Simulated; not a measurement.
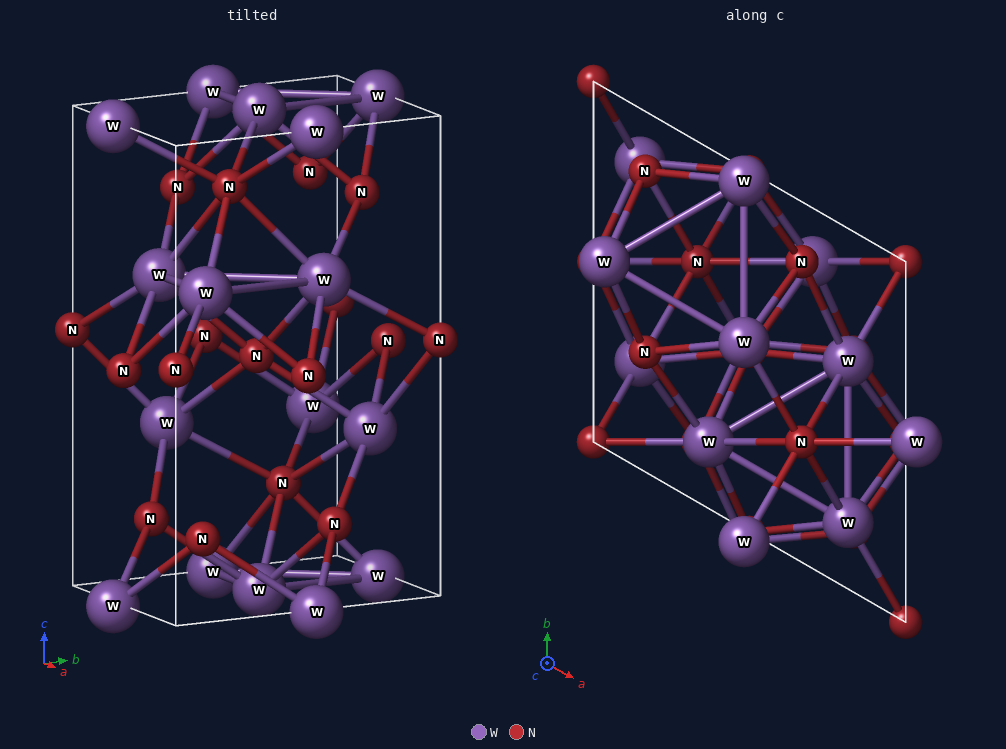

The image is a ball-and-stick drawing of a crystal, viewed slightly off an axis and along the c axis. One conventional unit cell is framed, with atoms on its boundary repeated.

Lattice: a = 5.89 Å, b = 5.89 Å, c = 7.50 Å, α = 90.00°, β = 90.00°, γ = 120.00°.

Determine the stoichiometry.

Answer. W3N4. The cell holds 9 W, 12 N, counting shared atoms by their share.

Which of the Bravais lattices applies?

Answer. Rhombohedral (trigonal R) lattice; the crystal system is trigonal.

Describe the connectivity.

Answer. The bonds build a three-dimensional framework.

The model was built from a structure as deposited in the Crystallography Open Database. Relaxation method: DFT PBE, scalar-relativistic, plane waves, PAW.
